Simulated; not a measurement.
## Run report: NiSb2, geometry relaxation (part 1 of 2)

NiSb2 (6 atoms in the cell), computed with DFT PBEsol, scalar-relativistic, plane waves, PAW, no spin polarisation.

The structure derives from an entry of the Crystallography Open Database. Figures and captions count atoms from 1; the log counts them from 0 in places.

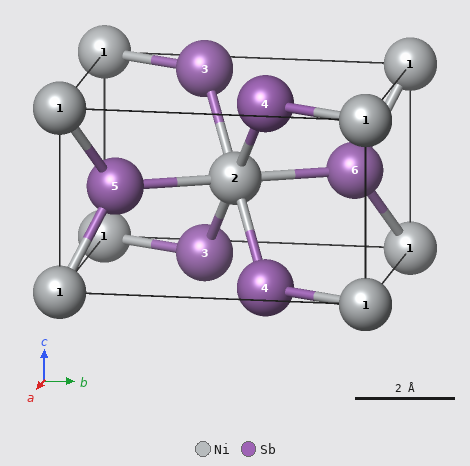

The structure as given in the input (ball-and-stick view of the cell of the calculation, seen slightly off an axis; atoms are numbered from 1 in the order of the input). An atom can appear more than once, as a periodic image. Near neighbours in the periodic cell (some may lie outside the picture): Ni has 6 Sb at 2.54 to 2.57 Å; Sb has 3 Ni at 2.54 to 2.57 Å and 1 Sb at 2.88 Å.

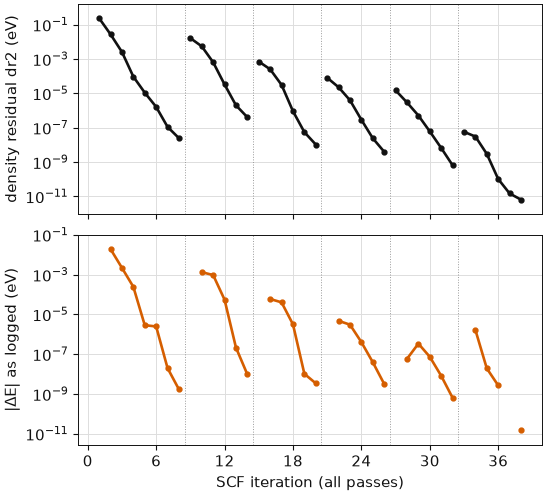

Convergence of the self-consistent field: density residual dr2 and size of the energy change against the SCF iteration. The dotted lines part the SCF passes of the relaxation: geometry steps, rejected trials and re-solves on a re-selected basis. The 6 passes take 6 to 8 iterations each, 38 in all.

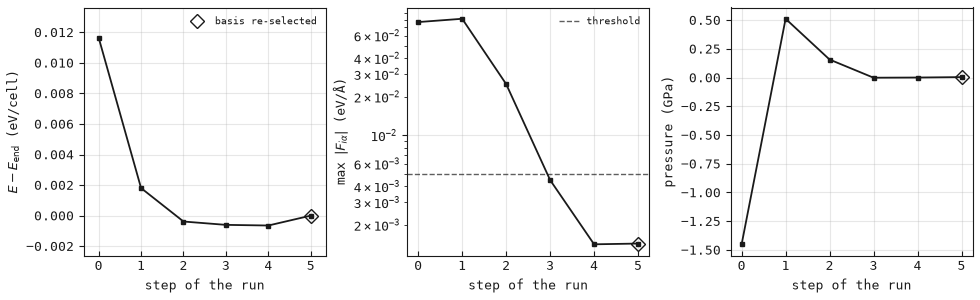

Progress of the relaxation, step by step (the first geometry is step 0 here and step 1 in the log).

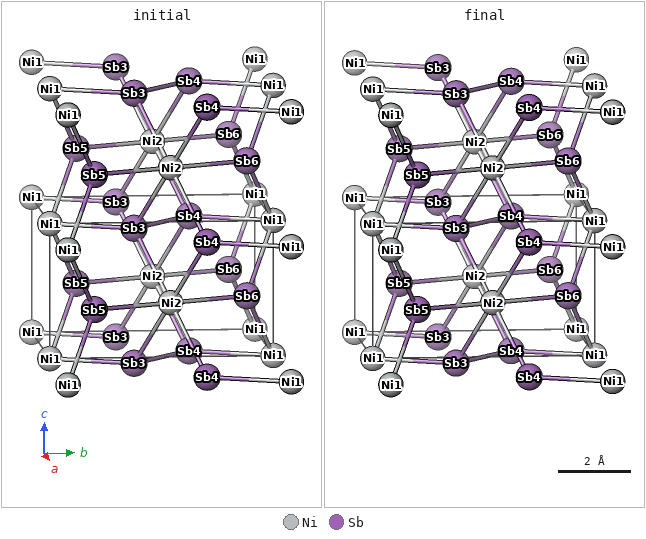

Before (left) and after (right) the relaxation, at one scale (ball-and-stick view of the cell of the calculation, repeated 2 × 1 × 2, seen at an oblique angle). The largest moves relative to the cell, 0.013 Å, are those of Sb3, Sb4, Sb5 and Sb6. Ni stays in place. Cell: a 5.182 → 5.150 Å (−0.6 %), b 6.317 → 6.275 Å (−0.7 %), c 3.840 → 3.831 Å (−0.2 %). Volume −1.5 %. Distances before and after: Ni1–Sb3 2.537 → 2.517 Å, Ni1–Sb5 2.569 → 2.556 Å, Sb3–Sb4 2.882 → 2.890 Å. The space group stays Pnnm (No. 58). The energy falls by 12.3 meV per cell of the calculation in 4 geometry steps. Largest force component: 0.077 eV/Å at the start, 0.0014 eV/Å at the end. Pressure: −1.45 GPa at the start and 0.00 GPa at the end. A last SCF at the same geometry on a re-selected plane-wave basis shifts the energy by +0.6 meV per cell of the calculation. (Atoms are counted from 1 in the order of the input.)

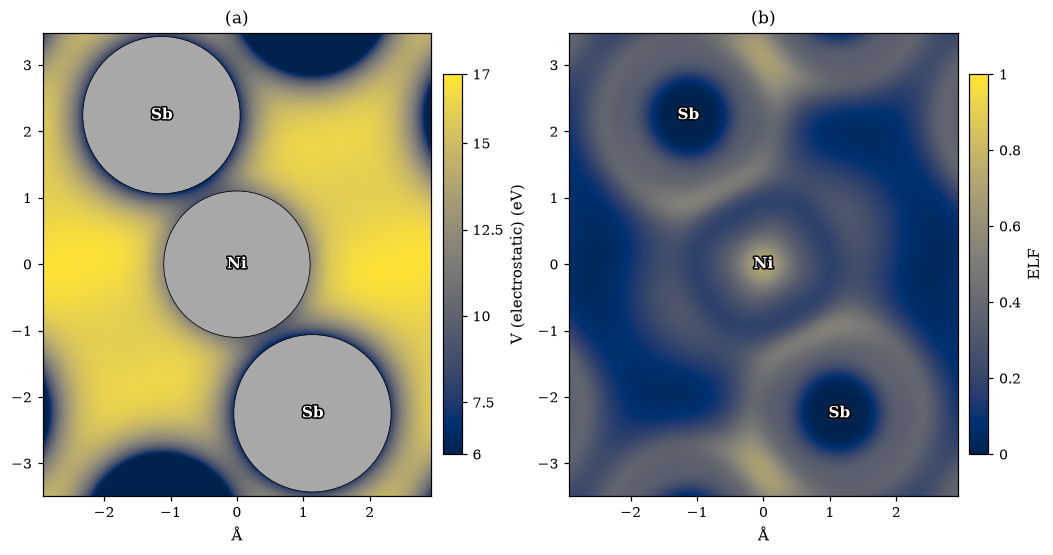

(a) electrostatic potential energy of an electron; (b) ELF on the (001) plane of the conventional cell. Grey discs, where drawn, cover atomic cores. Atoms in the plane: Ni and Sb. The strong features right at Ni lie inside the PAW spheres (semicore, d or f shells) and say nothing about bonding. Outside the cores the potential energy rises away from the atoms and is highest about 2.4 Å from the nearest atoms; outside the discs it spans about 10 eV, and its zero is arbitrary. The plotted fields are those of the smooth pseudo-waves, so they aren't physical inside the PAW spheres.

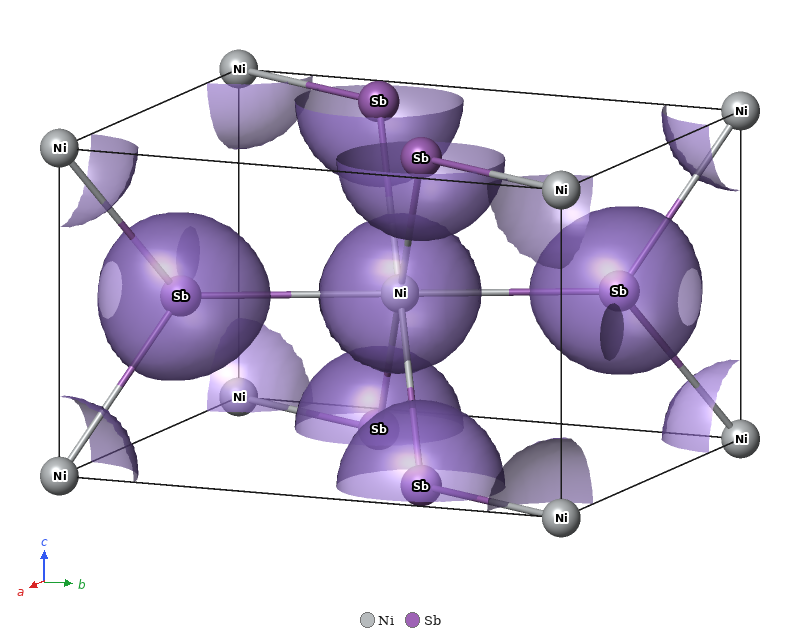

Isosurface of the valence pseudo-density at 0.6 e/Å³ (purple), seen slightly off an axis. Sticks mark near contacts. The outline is the cell set on symmetry axes. At this value the density breaks into separate islands; it holds about 75 % of the electrons treated as valence (semicore included). It is pinched off along the Ni–Sb (2.52 Å) and Sb–Sb (2.89 Å) contacts. On the grid the lowest density along these lines, outside the cores, is 0.44 e/Å³ (Ni–Sb, 2.52 Å) and 0.36 e/Å³ (Sb–Sb, 2.89 Å).

These pictures come from the run below.

**The input**
```yaml
crystal:
  lattice:
    - [5.1823, 0.0, 0.0]
    - [0.0, 6.3168, 0.0]
    - [0.0, 0.0, 3.8403]
  atoms:
    - { symbol: Ni, position: [0.0, 0.0, 0.0] }
    - { symbol: Ni, position: [0.5, 0.5, 0.5] }
    - { symbol: Sb, position: [0.2189, 0.3593, 0.0] }
    - { symbol: Sb, position: [0.7811, 0.6407, 0.0] }
    - { symbol: Sb, position: [0.7189, 0.1407, 0.5] }
    - { symbol: Sb, position: [0.2811, 0.8593, 0.5] }
basis:
  ecutwfc: 420
kpoints:
  mp_grid: { grid: [8, 6, 10] }
hamiltonian:
  xc: pbesol
scf:
  occupations: { method: gaussian, width: 0.1 }
output:
  forces: true
  stress: true
  eigenvalues: true
  write_density: true
  write_potential: true
  elf: true
  volumetric_format: npy
relax:
  adjacent_minimum: "off"
  f_tol: 0.005
  max_steps: 80
  cell: { stress_tol: 0.05 }
```

Run as:
```bash
dft run input.yaml --threads 1 --pin off --max-ram 2560MiB --backend cpu --events-out ev --progress --plain --runs-dir out
```

**Output**
```
Engine: dft, aarch64-unknown-linux-gnu
Pseudopotentials: kind: paw
Pseudopotential: Ni, paw, valence charge 18, recommended cutoff 420 eV (normal), Ni.paw
Pseudopotential: Sb, paw, valence charge 15, recommended cutoff 420 eV (normal), Sb.paw
Functional definition: PBEsol
  exchange = pbesol_x
  correlation = pbesol_c
Crystal: 6 atoms, lattice volume = 125.714 Å³
Basis set: ecut = 420 eV, 2457 PW (Γ), exchange–correlation on 72×90×54 points (8 copies of the dense FFT grid, shifted against one another)
Bands: 58, of which v1, the nominal top of the filled ones, is band 48 counted from 1 (47 counted from 0)
Symmetry: 8 space group operations
Space group: Pnnm (ITA 58), of the structure as read, at distance tolerance 5.0e-5 Å
k-points: 120 of 480
Non-local potential: Ni, projectors of the file, l = 0: 3, l = 1: 2, l = 2: 3, l = 3: 1
Non-local potential: Sb, projectors of the file, l = 0: 2, l = 1: 2, l = 2: 2, l = 3: 2
PAW form: soft (Blöchl's): semilocal exchange-correlation on the pseudo side does not see the compensation charge
PAW frozen core: Ni, regenerated for the run's functional, and the local potential with it (the file was generated under x = pbe(κ = 0.804, μ = 0.2195149727645171), c = pbe(β = 0.06672455060314922))
PAW frozen core: Sb, regenerated for the run's functional, and the local potential with it (the file was generated under x = pbe(κ = 0.804, μ = 0.2195149727645171), c = pbe(β = 0.06672455060314922))
PAW one-centre angular grid: Ni, 590 points (default); XC on 64 Gauss nodes
PAW one-centre angular grid: Sb, 590 points (default); XC on 64 Gauss nodes
Initial density: superposition of atomic densities (neutral atoms: chi_scale 0, normalization atom), corrected by the library's trained network
Initial wavefunctions: pseudopotential atomic-orbital guess
Functional: x = pbesol(κ = 0.804, μ = 0.12345679012345678), c = pbesol(β = 0.046)
SCF iter   1: F=—  HF=-37243.713003 eV  |F-HF|=—  |Δ(HF+E_count)|=         —  Δρ=1.64e-2  dr2=2.36e-1  ethr=1.77e-3  ⟨swp⟩=7.5  Hψ=27222  notcnv=0  defer=61
preconditioner: auto → Kerker (q_TF=auto, 2.608 Å⁻¹)  [metal: Δε(μ)=0.012 eV  Ē_g=20.119 eV  σ=0.100 eV  W_gap=0.07  n_scr=38 (ndim 8)  ℏωp=29.6 eV  f_vac=0.002  D(μ)=2.82/eV (n_scr^D=16)]
SCF iter   2: F=—  HF=-37243.693844 eV  |F-HF|=—  |Δ(HF+E_count)|=   1.92e-2  Δρ=5.03e-3  dr2=2.73e-2  ethr=2.46e-4  ⟨swp⟩=2.0  Hψ=8712  notcnv=0  defer=181
SCF iter   3: F=—  HF=-37243.691651 eV  |F-HF|=—  |Δ(HF+E_count)|=   2.19e-3  Δρ=1.22e-3  dr2=2.57e-3  ethr=2.85e-5  ⟨swp⟩=1.0  Hψ=6526  notcnv=0  defer=181
SCF iter   4: F=—  HF=-37243.691408 eV  |F-HF|=—  |Δ(HF+E_count)|=   2.43e-4  Δρ=2.08e-4  dr2=9.39e-5  ethr=2.67e-6  ⟨swp⟩=2.0  Hψ=7697  notcnv=0  defer=181
SCF iter   5: F=—  HF=-37243.691405 eV  |F-HF|=—  |Δ(HF+E_count)|=   2.87e-6  Δρ=7.16e-5  dr2=1.10e-5  ethr=9.78e-8  ⟨swp⟩=2.1  Hψ=11303  notcnv=0  defer=181
SCF iter   6: F=—  HF=-37243.691403 eV  |F-HF|=—  |Δ(HF+E_count)|=   2.48e-6  Δρ=3.08e-5  dr2=1.63e-6  ethr=1.14e-8  ⟨swp⟩=2.2  Hψ=10983  notcnv=0  defer=181
SCF iter   7: F=—  HF=-37243.691403 eV  |F-HF|=—  |Δ(HF+E_count)|=   2.00e-8  Δρ=7.85e-6  dr2=1.12e-7  ethr=1.69e-9  ⟨swp⟩=2.0  Hψ=9439  notcnv=0  defer=181
SCF iter   8: F=-37243.691403 eV  HF=-37243.691403 eV  |F-HF|=1.21e-8  |Δ(HF+E_count)|=   1.69e-9  Δρ=4.07e-6  dr2=2.46e-8  ethr=1.04e-10  ⟨swp⟩=13.2  Hψ=47126  notcnv=0
SCF 1 converged in 8 iterations: F = -37243.691403 eV  dr2 = 2.46e-8
  greatest PAW one-centre occupation: 1.001 electrons in one spin orbital (limit 2), on the Ni atom at site 1 (counted from 0), in its partial waves of l = 1
relax step   1: F+E_penalty+E_count = -37243.69140264 eV  Δ(F+E_penalty+E_count) = +0.000e0 eV  max|allowed force component| = 7.655e-2 eV/Å  Δτ_max = 0.0000 Å  P = -1.451 GPa  Ω = 125.714 Å³  (8 SCF iters, dr2 threshold 1.00e-7 eV, accepted)
Crystal: 6 atoms, lattice volume = 123.214 Å³
Basis set: ecut = 420 eV, 2429 PW (Γ), exchange–correlation on 72×90×54 points (8 copies of the dense FFT grid, shifted against one another)
Initial density: handed on by an earlier stage of this run
Initial wavefunctions: those handed on with the density
iter 1 solved again at ethr=1.70e-5 eV; its pass at ethr=3.10e-3 eV (dr2=1.64e-2 eV) is discarded
SCF iter   1: F=—  HF=-37243.703587 eV  |F-HF|=—  |Δ(HF+E_count)|=         —  Δρ=3.10e-3  dr2=1.64e-2  ethr=1.70e-5  ⟨swp⟩=1.1  Hψ=35407  notcnv=0
preconditioner: auto → Kerker (q_TF=auto, 2.617 Å⁻¹)  [metal: Δε(μ)=0.019 eV  Ē_g=20.241 eV  σ=0.100 eV  W_gap=0.11  n_scr=38 (ndim 8)  ℏωp=29.9 eV  f_vac=0.000  D(μ)=2.92/eV (n_scr^D=20)]
SCF iter   2: F=—  HF=-37243.702261 eV  |F-HF|=—  |Δ(HF+E_count)|=   1.33e-3  Δρ=1.52e-3  dr2=5.47e-3  ethr=1.70e-5  ⟨swp⟩=1.0  Hψ=6960  notcnv=0
SCF iter   3: F=—  HF=-37243.701310 eV  |F-HF|=—  |Δ(HF+E_count)|=   9.51e-4  Δρ=6.23e-4  dr2=6.44e-4  ethr=5.70e-6  ⟨swp⟩=1.2  Hψ=6996  notcnv=0
SCF iter   4: F=—  HF=-37243.701254 eV  |F-HF|=—  |Δ(HF+E_count)|=   5.51e-5  Δρ=1.98e-4  dr2=3.30e-5  ethr=6.71e-7  ⟨swp⟩=2.0  Hψ=7876  notcnv=0
SCF iter   5: F=—  HF=-37243.701255 eV  |F-HF|=—  |Δ(HF+E_count)|=   2.15e-7  Δρ=3.34e-5  dr2=2.02e-6  ethr=3.44e-8  ⟨swp⟩=1.9  Hψ=7777  notcnv=0
SCF iter   6: F=-37243.701255 eV  HF=-37243.701255 eV  |F-HF|=1.13e-7  |Δ(HF+E_count)|=   9.58e-9  Δρ=1.37e-5  dr2=4.07e-7  ethr=6.25e-10  ⟨swp⟩=11.3  Hψ=55022  notcnv=0
SCF 2 converged in 6 iterations: F = -37243.701255 eV  dr2 = 4.07e-7
relax step   2: F+E_penalty+E_count = -37243.70125460 eV  Δ(F+E_penalty+E_count) = -9.852e-3 eV  max|allowed force component| = 8.121e-2 eV/Å  Δτ_max = 0.0197 Å  P = +0.512 GPa  Ω = 123.214 Å³  energy of the carried Pulay correction = +8.153e-4 eV  (6 SCF iters, dr2 threshold 6.00e-7 eV, accepted)
Crystal: 6 atoms, lattice volume = 123.640 Å³
iter 1 solved again at ethr=6.10e-7 eV; its pass at ethr=3.10e-3 eV (dr2=5.85e-4 eV) is discarded
SCF iter   1: F=—  HF=-37243.703548 eV  |F-HF|=—  |Δ(HF+E_count)|=         —  Δρ=7.59e-4  dr2=7.12e-4  ethr=6.10e-7  ⟨swp⟩=2.9  Hψ=31226  notcnv=0
preconditioner: auto → Kerker (q_TF=auto, 2.616 Å⁻¹)  [metal: Δε(μ)=0.007 eV  Ē_g=20.232 eV  σ=0.100 eV  W_gap=0.04  n_scr=38 (ndim 8)  ℏωp=29.9 eV  f_vac=0.000  D(μ)=2.90/eV (n_scr^D=20)]
SCF iter   2: F=—  HF=-37243.703489 eV  |F-HF|=—  |Δ(HF+E_count)|=   5.94e-5  Δρ=4.03e-4  dr2=2.52e-4  ethr=6.10e-7  ⟨swp⟩=1.0  Hψ=6960  notcnv=0
SCF iter   3: F=—  HF=-37243.703448 eV  |F-HF|=—  |Δ(HF+E_count)|=   4.04e-5  Δρ=1.50e-4  dr2=3.11e-5  ethr=2.63e-7  ⟨swp⟩=1.2  Hψ=6990  notcnv=0
SCF iter   4: F=—  HF=-37243.703445 eV  |F-HF|=—  |Δ(HF+E_count)|=   3.16e-6  Δρ=4.01e-5  dr2=9.16e-7  ethr=3.24e-8  ⟨swp⟩=2.0  Hψ=7946  notcnv=0
iter 5 did not close the SCF: its close was put off for the readings that it lacked (scf_convergence_deferred on its scf_iter line)
SCF iter   5: F=-37243.703445 eV  HF=-37243.703445 eV  |F-HF|=1.64e-8  |Δ(HF+E_count)|=   1.03e-8  Δρ=7.38e-6  dr2=5.52e-8  ethr=9.55e-10  ⟨swp⟩=2.0  Hψ=11459  notcnv=0
SCF iter   6: F=-37243.703445 eV  HF=-37243.703445 eV  |F-HF|=1.08e-9  |Δ(HF+E_count)|=   3.43e-9  Δρ=2.52e-6  dr2=1.05e-8  ethr=5.75e-11  ⟨swp⟩=6.3  Hψ=47248  notcnv=0
SCF 3 converged in 6 iterations: F = -37243.703445 eV  dr2 = 1.05e-8
relax step   3: F+E_penalty+E_count = -37243.70344526 eV  Δ(F+E_penalty+E_count) = -2.191e-3 eV  max|allowed force component| = 2.514e-2 eV/Å  Δτ_max = 0.0102 Å  P = +0.157 GPa  Ω = 123.640 Å³  energy of the carried Pulay correction = +6.751e-4 eV  (6 SCF iters, dr2 threshold 6.00e-7 eV, accepted)
Crystal: 6 atoms, lattice volume = 123.841 Å³
Basis set: ecut = 420 eV, 2433 PW (Γ), exchange–correlation on 72×90×54 points (8 copies of the dense FFT grid, shifted against one another)
iter 1 solved again at ethr=7.13e-8 eV; its pass at ethr=3.10e-3 eV (dr2=6.85e-5 eV) is discarded
```

Cost: a run of the PBEsol cell relaxation behind this (6 atoms in its input) needed 6.7 min of wall time on one thread of Arm Neoverse V1, with a peak memory of 0.82 GiB. The host was shared, and the program was a development build.
